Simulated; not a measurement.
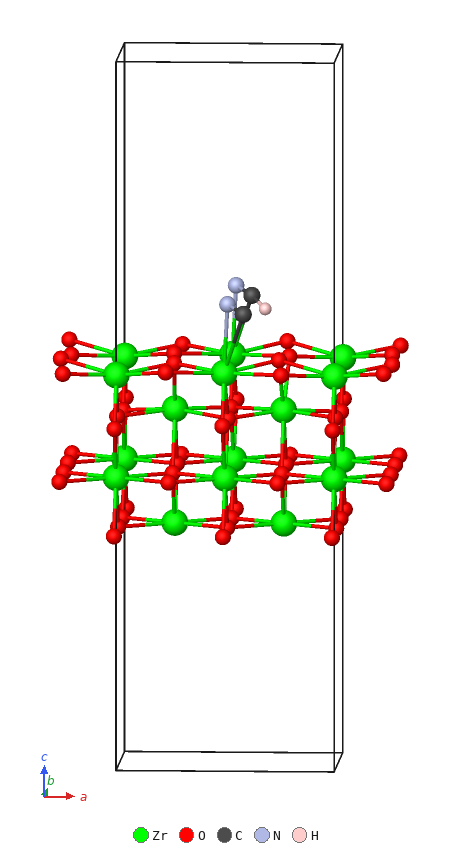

Ball-and-stick drawing of the structure, looking from the side at a slight tilt. One simulation cell is framed, with atoms on its boundary repeated. Some atoms of the next cells are drawn as well.

Zr8HCNO16, a = 7.19 Å, b = 5.09 Å, c = 23.53 Å, α = 90.00°, β = 90.00°, γ = 90.00°.

Method: DFT PBE+D3(BJ), scalar-relativistic, plane waves, PAW; a 420 eV plane-wave basis, a 2×3×1 k-point grid, Gaussian smearing of 0.05 eV, no spin polarisation.

Does it come out as a metal, or with a gap?

Answer. A semiconductor at this level, with a gap of 1.73 eV on the k-mesh (the true edges may lie between mesh points, so the gap can be somewhat smaller).

It goes back to a structure based on an entry of the Crystallography Open Database, from which, or from its relaxed cell, a slab was cut and an adsorbate added. The atoms were relaxed in a fixed cell with DFT PBE+D3(BJ), scalar-relativistic, plane waves, PAW, but for twelve held in place.

Some atoms or directions were held in place while the rest relaxed, and force components of up to 4.3 eV/Å remain.

Cost: the PBE+D3(BJ) relaxation behind this (27 atoms in its input) took 7.1 min (wall time) on 4 threads of Arm Neoverse V2, with a peak memory of 2 GiB. The command was `dft run input.yaml --threads 4 --pin off --max-ram 10240MiB --backend cpu --events-out ev --progress --plain --runs-dir out`. The host was shared, and the program was a development build.
